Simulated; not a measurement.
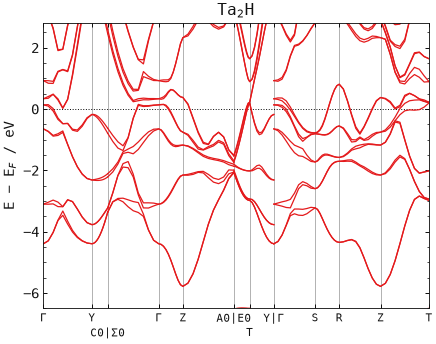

Band structure. Energies are counted from the Fermi level.

Input of the run:

```
crystal:
  lattice:
    - [1.7204953114, -2.3714693131, 0.0]
    - [1.7204953114, 2.3714693131, 0.0]
    - [0.0, 0.0, 4.7585699545]
  atoms:
    - { symbol: H, position: [0.0, 0.0, 0.0] }
    - { symbol: Ta, position: [0.0, 0.5, 0.26456977] }
    - { symbol: Ta, position: [0.5, 0.0, 0.73543023] }
basis:
  ecutwfc: 420
  ecutrho_ratio: 4
kpoints:
  mp_grid: { grid: [10, 10, 6] }
  band_path:
    path:
      - [[0.0, 0.0, 0.0], [-0.5, 0.5, 0.0], [-0.38158669, 0.61841331, 0.0]]
      - [[0.38158669, 0.38158669, 0.0], [0.0, 0.0, 0.0], [0.0, 0.0, 0.5], [0.38158669, 0.38158669, 0.5]]
      - [[-0.38158669, 0.61841331, 0.5], [-0.5, 0.5, 0.5], [-0.5, 0.5, 0.0]]
      - [[0.0, 0.0, 0.0], [0.0, 0.5, 0.0], [0.0, 0.5, 0.5], [0.0, 0.0, 0.5], [-0.5, 0.5, 0.5]]
    npoints: 10
hamiltonian:
  xc: pbe
scf:
  occupations: { method: gaussian, width: 0.05 }
output:
  forces: true
  stress: true
  eigenvalues: true
  populations: true
  eigenstates:
    nscf_kmesh: { grid: [16, 16, 10] }
    de_dk: true
    e_range: [-2.5, 2.5]
  write_density: true
  write_potential: true
  elf: true
  volumetric_format: npy
magnetization:
  noncollinear: true
  spin_orbit: true
```

Launched with:
```bash
dft run input.yaml --threads 4 --pin off --max-ram 9216MiB --backend cpu --events-out ev --progress --plain --runs-dir out
```

Q: Does this material conduct, going by its bands?

A: A metal: 4 spinor bands cross the Fermi level along this path (the two partners of a degenerate pair count as two).

Q: Which levels at Z lie nearest to the Fermi level?

A: At Z the nearest levels lie 0.76 eV below and 0.38 eV above the Fermi level.

A run of the PBE single point with spin-orbit coupling behind this (3 atoms in its input) took 49 s of wall time on 4 threads of Arm Neoverse V2, with a peak memory of 0.89 GiB. The host was shared, and the program was a development build.
